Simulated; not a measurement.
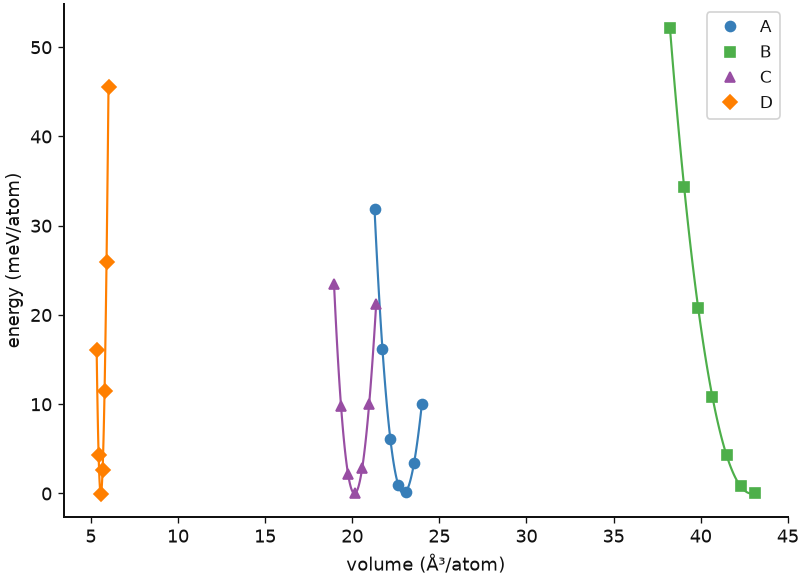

The picture above shows the energy against volume, with one curve for each element, for C, Ge, Pb and Si (all in space group Fd-3m (No. 227)). The labels are replaced by letters.

Calculation: plane-wave DFT, no spin polarisation; energies at scaled volumes of the given cell, shape and fractions fixed, counted from the fit's minimum, third-order Birch-Murnaghan fit. Level: HSE06.

- occupations: Fermi–Dirac
- smearing width: 0.05 eV
- potentials: built-in PAW
- wave cutoff: 420 eV
- density cutoff: 1680 eV

**Which letter stands for which compound?**

A: Ge; B: Pb; C: Si; D: C.

Keep in mind: coarse k mesh (Pb); spin-orbit coupling left out, heavy elements (Pb).

Run times: 4 timed runs behind this (HSE06 equation of state; inputs of 2 atoms) took 72 s to 1.9 min of wall time each, on 2 threads of AMD EPYC 7R13 (Zen 3). The hosts were shared, so the times are rough. The program was a development build.
